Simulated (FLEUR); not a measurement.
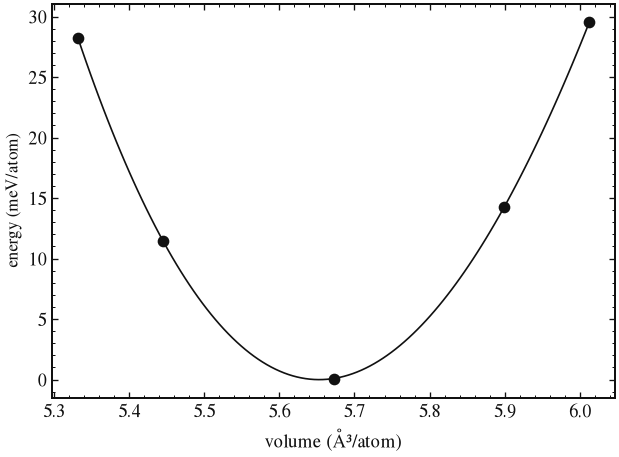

Plotted: energy against volume.

How it was computed, with FLEUR MaX-R8.1 (patched build s14): all-electron LAPW DFT, no spin polarisation; energies at scaled volumes of the given cell, shape and fractions fixed, counted from the fit's minimum, third-order Birch-Murnaghan fit. Level: PBEsol.

For which of these solids was it computed?
A. TiSe₂, P-3m1 (No. 164)
B. Os, P6_3/mmc (No. 194)
C. C, P6_3/mmc (No. 194)

Answer. C, C: energy from 0.09 meV/atom to 29.55 meV/atom, V0 5.653 Å³/atom, B0 454 GPa. The others give: Os, energy from 0.68 meV/atom to 75.89 meV/atom, V0 13.88 Å³/atom, B0 435 GPa; TiSe₂, energy from 0.90 meV/atom to 41.00 meV/atom, V0 21.07 Å³/atom, B0 89.1 GPa.

For C, limits of the calculation: small basis for a fit; the atomic fractions, and in a volume scan the shape, are frozen while scaling, which makes layered, chain and framework solids too stiff.

For Os, limits of the calculation: the atomic fractions, and in a volume scan the shape, are frozen while scaling, which makes layered, chain and framework solids too stiff.

For TiSe₂, limits of the calculation: the atomic fractions, and in a volume scan the shape, are frozen while scaling, which makes layered, chain and framework solids too stiff.
